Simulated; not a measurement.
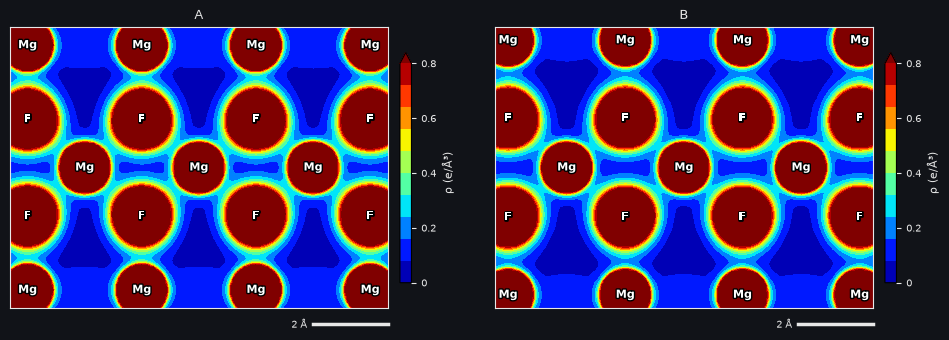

MgF2. The valence charge density (pseudo) of two cells that differ in size and shape, on the (110) plane of each (indices in the axes of the calculation cell), at one length scale and on one colour scale; one has 10.9 and the other 12.1 Å³ an atom.

Space group P4₂/mnm.

Method: DFT PBEsol, scalar-relativistic, plane waves, PAW.

The density is the valence pseudo-density of a PAW calculation; it isn't the true density close to the nuclei.

Which is the denser cell? Describe the effect of the change.

Panel A is the smaller cell, by 10 % in volume. From the larger cell to the smaller, one Mg–F contact goes from 2.05 to 2.00 Å, and the density at its midpoint from 0.31 to 0.35 e/Å³; the pressure goes from −7 to 0.9 GPa; the Kohn–Sham gap goes from 6.3 eV to 7.0 eV.

Wall-clock times with 6 atoms in the input: PBEsol relaxation, 9.8 s; PBEsol fixed-volume relaxation, 24 s. They ran on one thread of Arm Neoverse V2. The times give a sense of scale, and aren't a controlled comparison. The hosts were shared, and the program was a development build.
